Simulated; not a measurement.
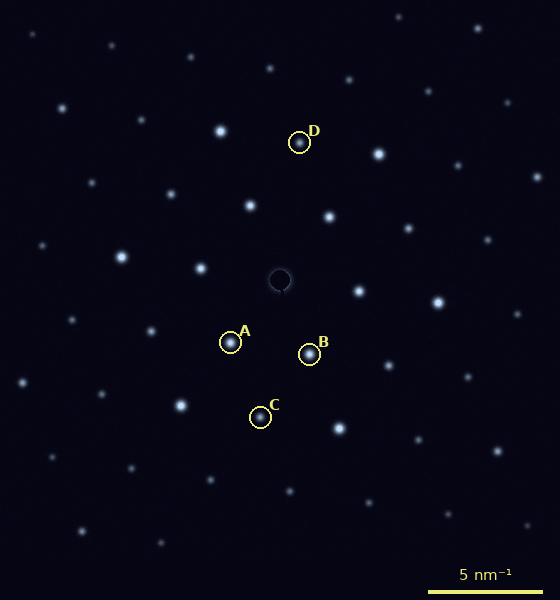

Simulated selected-area electron diffraction pattern (100 kV, kinematic approximation, thin crystal, B = 0.5 Å² for all atoms). The zone axis points towards the electron source and the pattern is seen from the source side.

Crystal: KMgF3, space group Pm-3m (No. 221), a = 4.000 Å. Structure: the geometry relaxed (final pressure about -5.1 GPa) with the program, DFT, PAW plane waves, lda.

Spot A is indexed -1 0 1 and spot B 0 -1 1.

> Index the other marked spots.

C = A + B = -1 -1 2 (d = 1.633 Å). D = −A − B = 1 1 -2 (d = 1.633 Å).

> Find the zone axis.

The cross product of A and B is parallel to [111]; every spot obeys hu + kv + lw = 0.

Timing: the run behind this (5 atoms in its input) needed 10 s on 2 threads of Intel Xeon Platinum 8488C (Sapphire Rapids). The host was shared, and the program was a development build.
